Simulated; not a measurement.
# TaN: 6 runs along one coordinate

System: TaN (C222₁, 4 atoms in the cell).
Method: DFT PBE, scalar-relativistic, plane waves, PAW, PAW set soft_1, no spin polarisation.

The 6 runs differ only in the geometry, by a strain of the cell at fixed fractional positions. Against run 3, the strain is εxx = η and εyy = η. The structure derives from an entry of the Crystallography Open Database.

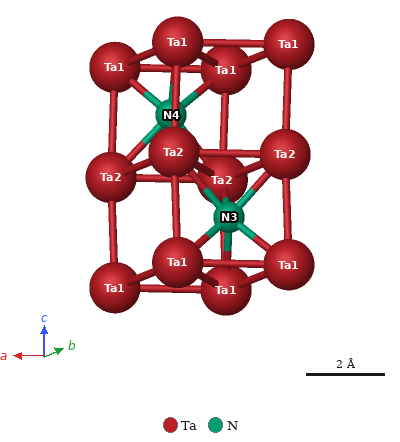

Figure 1. The structure of run 3 (ball-and-stick view of the cell of the calculation, seen at an oblique angle; atoms are numbered from 1 in the order of the input). An atom can appear more than once, as a periodic image.

## Input of run 3
```yaml
crystal:
  lattice:
    - [2.8781049112, 0.0, 0.0]
    - [-1.4390524556, 2.4925119678, 0.0]
    - [0.0, 0.0, 5.9142266377]
  atoms:
    - { symbol: Ta, position: [-0.0171414877, 0.0, 0.0] }
    - { symbol: Ta, position: [0.0171414877, 0.0, 0.5] }
    - { symbol: "N", position: [0.3333333333, 0.6666666667, 0.25] }
    - { symbol: "N", position: [0.6666666667, 0.3333333333, 0.75] }
basis:
  ecutwfc: 520.0
kpoints:
  mp_grid: { grid: [15, 15, 8] }
hamiltonian:
  xc: pbe
  pseudopotentials: { kind: paw, paw: { folder: soft_1 } }
scf:
  occupations: { method: gaussian, width: 0.15 }
output:
  forces: true
  stress: true
  eigenvalues: true
```

Command:
```bash
dft run input.yaml --threads 2 --pin off --max-ram 4096MiB --backend cpu --events-out ev --progress --plain --runs-dir out
```

Run 2 differs from it as follows:
```diff
-    - [2.8781049112, 0.0, 0.0]
-    - [-1.4390524556, 2.4925119678, 0.0]
+    - [2.8390184555, 0.0, 0.0]
+    - [-1.4195092278, 2.4586621043, 0.0]
```

## Results, with one run withheld

| run | strain parameter η (%) | free energy per atom, from the lowest run given (meV) | pressure (GPa) |
| --- | --- | --- | --- |
| 1 | −2.7060 | 89.96 | 31.05 |
| 2 | −1.3581 | ? | ? |
| 3 | 0.0000 | 2.08 | 9.32 |
| 4 | 2.6959 | 0.00 | −7.38 |
| 5 | 4.0539 | 25.88 | −14.23 |
| 6 | 5.4018 | 66.79 | −20.13 |

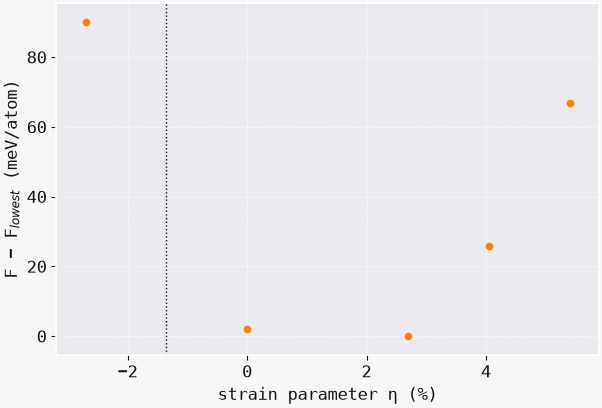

Figure 2. Free energy per atom of the runs given; the dotted line marks run 2.

Fit the runs given and predict run 2.

A cubic polynomial in the coordinate, fitted to the 5 runs given, misses them by at most 0.03 meV per atom. With x = η − 1.8891, it reads F = −7.3445 + 5.0715 x + 5.061 x² − 0.14165 x³ (meV per atom). At run 2 it gives 34.40 meV per atom, and the run itself gives 34.30. The fit has its minimum at η = 1.3982 %.

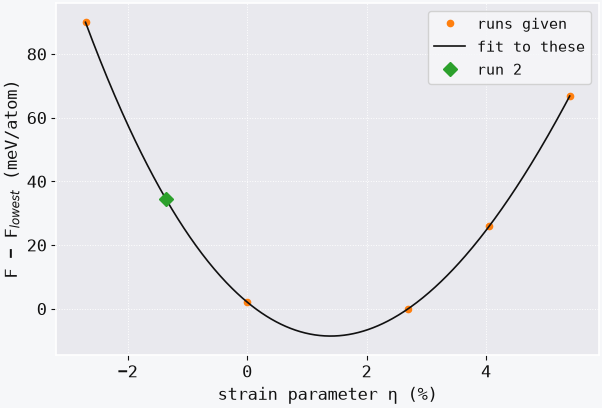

Figure 3. The fit and the withheld run.

## Output, shortened to warnings, some set-up lines, iterations and results (run 2)
```
Basis set: ecut = 520 eV, 1089 PW (Γ), exchange–correlation on 48×48×90 points (8 copies of the dense FFT grid, shifted against one another)
Symmetry: 4 space group operations
k-points: 320 of 1800 (time reversal used)
Initial density: superposition of atomic densities (chi_scale 0.1, normalization cell, long waves kept (reshape's long-wave potential 0.00 eV rms))
[...]
SCF iter   1: F=—  HF=-20638.061640 eV  |F-HF|=—  |Δ(HF+E_count)|=         —  Δρ=4.70e-2  dr2=7.07e-1  ethr=3.10e-3  ⟨swp⟩=5.0  Hψ=29790  notcnv=0
SCF iter   2: F=—  HF=-20637.986246 eV  |F-HF|=—  |Δ(HF+E_count)|=   7.54e-2  Δρ=2.69e-2  dr2=1.60e-1  ethr=1.96e-3  ⟨swp⟩=2.0  Hψ=10889  notcnv=0
SCF iter   3: F=—  HF=-20637.982797 eV  |F-HF|=—  |Δ(HF+E_count)|=   3.45e-3  Δρ=1.02e-2  dr2=3.49e-2  ethr=4.44e-4  ⟨swp⟩=1.0  Hψ=7040  notcnv=0
SCF iter   4: F=—  HF=-20637.979389 eV  |F-HF|=—  |Δ(HF+E_count)|=   3.41e-3  Δρ=1.76e-3  dr2=1.38e-3  ethr=9.69e-5  ⟨swp⟩=2.0  Hψ=10038  notcnv=0
SCF iter   5: F=—  HF=-20637.979369 eV  |F-HF|=—  |Δ(HF+E_count)|=   2.04e-5  Δρ=3.26e-4  dr2=3.33e-5  ethr=3.84e-6  ⟨swp⟩=2.1  Hψ=9875  notcnv=0
SCF iter   6: F=—  HF=-20637.979372 eV  |F-HF|=—  |Δ(HF+E_count)|=   3.13e-6  Δρ=6.35e-5  dr2=1.65e-6  ethr=9.24e-8  ⟨swp⟩=2.0  Hψ=10154  notcnv=0
SCF iter   7: F=-20637.979372 eV  HF=-20637.979372 eV  |F-HF|=2.73e-8  |Δ(HF+E_count)|=   1.43e-7  Δρ=1.00e-5  dr2=4.66e-8  ethr=2.78e-10  ⟨swp⟩=3.7  Hψ=32137  notcnv=0
SCF 1 converged in 7 iterations: F = -20637.979372 eV  dr2 = 4.66e-8
SCF converged after 7 iterations
Free energy (F): -20637.979372 eV
Harris-Foulkes:  -20637.979372 eV  (|F-HF|=2.73e-8)
Internal energy: -20637.969240 eV  (E = F + TS)
E sigma→0 (E₀):  -20637.974306 eV
Entropy (-TS):   -0.010132 eV (-2.533 meV/atom)
Fermi energy:    21.056894 eV
--- Per-component energies (eV) ---
  E_band       = -72.197883
  E_kinetic    = 1054.826155
  E_local      = -1111.308510  (includes V_loc(G=0)·N_el)
  E_nonlocal   = 48.644750
  E_hartree    = 403.363554
  E_xc         = -765.818093
  E_vxc        = -624.029058  (∫ρ·V_xc dr)
  E_paw        = -16866.007573  (= ΣΔE_a)
  E_vpaw       = -247.057990  (= ΣTr[D̂ρ^β])
  E_aug_tail   = 0.000034  (compensation charges beyond the density's cutoff)
  E_ewald      = -3401.669558
  E_smearing   = -0.010132  (= −TS)
  E_closure    = 0.000000  (closes the sum)
  Σ components = -20637.979372   (vs F -20637.979372, Δ=0.00e0)
--- Forces (eV/Å), atoms counted from 1 ---
  atom   1  Ta     0.75211974     0.00000000    -0.00000000
  atom   2  Ta    -0.75211974    -0.00000000     0.00000000
  atom   3  N      0.00000000    -0.01443224     0.00000000
  atom   4  N     -0.00000000     0.01443224    -0.00000000
  max |Σ_I F_I| component: 1.56e-17 eV/Å
--- Stress (GPa, compression-positive) ---
       24.776668       0.000000      -0.000000
        0.000000      24.610790      -0.000000
       -0.000000      -0.000000       9.228022
  P = ⅓ Tr σ = 19.5385 GPa (195.385 kbar)
```

Notes: Spin–orbit coupling is left out, which matters for Ta.

Time and hardware: 6 timed runs behind this (PBE single point; inputs of 4 atoms) took 29 to 31 s of wall time each (median 30 s), on 2 threads of Arm Neoverse N1. The hosts were shared with other jobs. The program was a development build.
